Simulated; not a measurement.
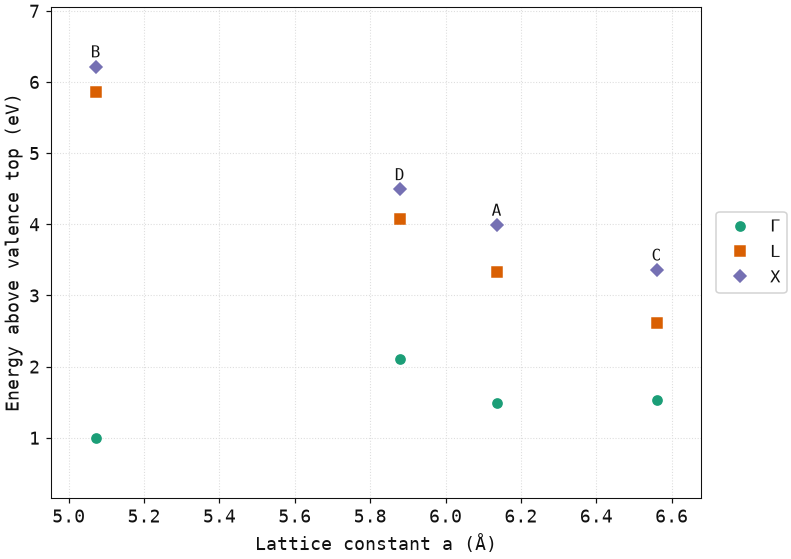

Lowest conduction level at each named k point, counted from the valence-band top at Γ, for four zincblende crystals against the lattice constant, each in a cell relaxed with r2SCAN. All by the program with HSE06, without spin-orbit coupling, no moments; potentials: built-in PAW set.

**Which letter is which compound? They are CdS, CdTe, CdO and CdSe.**

A is CdSe; B is CdO; C is CdTe; D is CdS.

**How does the value at Γ change from O to Te?**

CdO 0.99, CdS 2.11, CdSe 1.48 and CdTe 1.53 eV: it doesn't move in one direction down the group.

**With the valence top at Γ, which of these have their lowest conduction level there too?**

CdO, CdS, CdSe and CdTe (direct among these points).

```csv
compound,a (Å),k mesh,Γ (eV),L (eV),X (eV)
CdO,5.071,6×6×6,0.99,5.86,6.22
CdS,5.878,6×6×6,2.11,4.07,4.49
CdSe,6.136,6×6×6,1.48,3.33,3.99
CdTe,6.560,4×4×4,1.53,2.61,3.36
```

The PAW data sets were made with another functional. Spin-orbit coupling is left out, which matters for Te and Se. CdO, CdS and CdTe: the k mesh is thin for exact exchange. The usual form of CdO is rocksalt. The usual form of CdS is wurtzite, though both occur. The usual form of CdSe is wurtzite, though both occur.

Run times: 4 timed runs behind this (HSE06 single point; inputs of 2 atoms) took 30 s to 1.7 min of wall time each, on 2 to 4 threads of Arm Neoverse V2 or Intel Xeon at 2.7 GHz (where recorded). Launch command of the longest: `dft run input.yaml --threads 2 --pin off --max-ram 2211MiB --backend cpu --events-out ev --progress --plain --runs-dir out`. Some hosts were shared, and the program was a development build.
